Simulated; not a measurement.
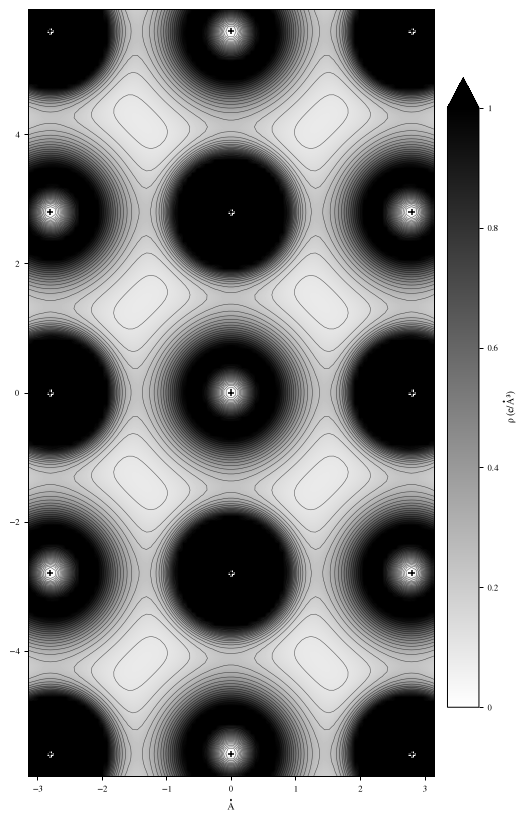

The valence electron density on a plane through atoms (crosses mark nuclei in the plane).

All numbers below come from an electronic-structure code, Kohn-Sham DFT of a periodic cell, PBEsol, built-in PAW.

Candidates:
A. MoS2, a = 3.08 Å, b = 3.08 Å, c = 16.74 Å, α = 90.00°, β = 90.00°, γ = 120.00°. Space group R3m; computed pressure about 10 GPa in this cell.
B. YS, a = 5.59 Å, b = 5.59 Å, c = 5.59 Å, α = 90.00°, β = 90.00°, γ = 90.00°. Space group Fm-3m; computed pressure about −6 GPa in this cell.

### Which system is this?

Candidate B: YS on the (100) plane of the conventional cell, which holds Y and S. Y–S (2.80 Å): the density is about 0.24 e/Å³ at the midpoint.

Of two timed runs behind this (inputs of 2 to 3 atoms), the shorter needed 1 s of wall time and the longer 32 s, on 2 threads of Arm Neoverse V1 or Arm Neoverse V2. The hosts were shared, so the times are rough. The program was a development build.
